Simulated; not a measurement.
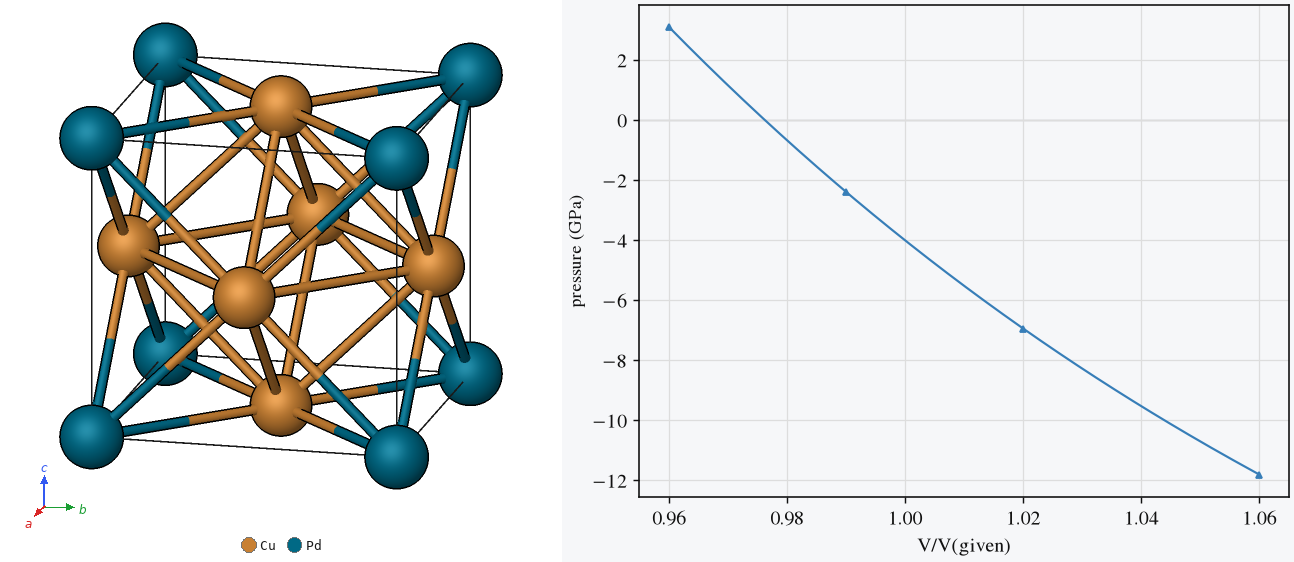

The figure shows the pressure against V/V(given) for Cu₃Pd, space group P4/mmm (No. 123). The conventional cell is drawn beside the plot.

Starting cell:
```xyz
4
Lattice="3.6970 0.0000 0.0000 0.0000 3.6970 0.0000 0.0000 0.0000 3.6590" Properties=species:S:1:pos:R:3 pbc="T T T"
Cu    0.0000    1.8485    1.8295
Cu    1.8485    0.0000    1.8295
Cu    1.8485    1.8485    0.0000
Pd    0.0000    0.0000    0.0000
```

Calculation: periodic Kohn-Sham DFT of a crystal at fixed atoms, scaled to the stated factor times the given cell; pressure positive in compression. Level: PBEsol.

```tsv
setting	value
method	frozen-core PAW
relativity	scalar
k mesh	11×11×11
occupations	Fermi–Dirac
smearing width	0.05 eV
wave cutoff	420 eV
PAW set	soft_2
```

V(given) is 12.50 Å³/atom.

From this curve and the settings, what does the calculation give for the largest field gradient Vzz at the same points?

The largest field gradient Vzz falls from 2.707 1e21 V/m² at V/V(given) 0.96 to 2.327 1e21 V/m² at 1.06.

```json
{"V/V(given)": "0.96", "largest field gradient Vzz (1e21 V/m²)": "2.707"}
{"V/V(given)": "0.99", "largest field gradient Vzz (1e21 V/m²)": "2.571"}
{"V/V(given)": "1.02", "largest field gradient Vzz (1e21 V/m²)": "2.460"}
{"V/V(given)": "1.06", "largest field gradient Vzz (1e21 V/m²)": "2.327"}
```

Limits of the calculation: PAW files made with PBE; field gradient without spin-orbit coupling on heavy atoms; no gap: field gradients move with the k mesh; shape and atomic fractions are frozen while scaling, which makes layered, chain and framework solids too stiff.

Cost: 4 timed runs behind this (inputs of 4 atoms) took 8.9 to 12 s of wall time each, on one thread of Intel Xeon 6975P-C (Granite Rapids). Launch command: `dft run input.yaml --threads 1 --pin off --max-ram 4096MiB --backend cpu --events-out ev --progress --plain --runs-dir out`. The hosts were shared, so the times are rough. The program was a development build.
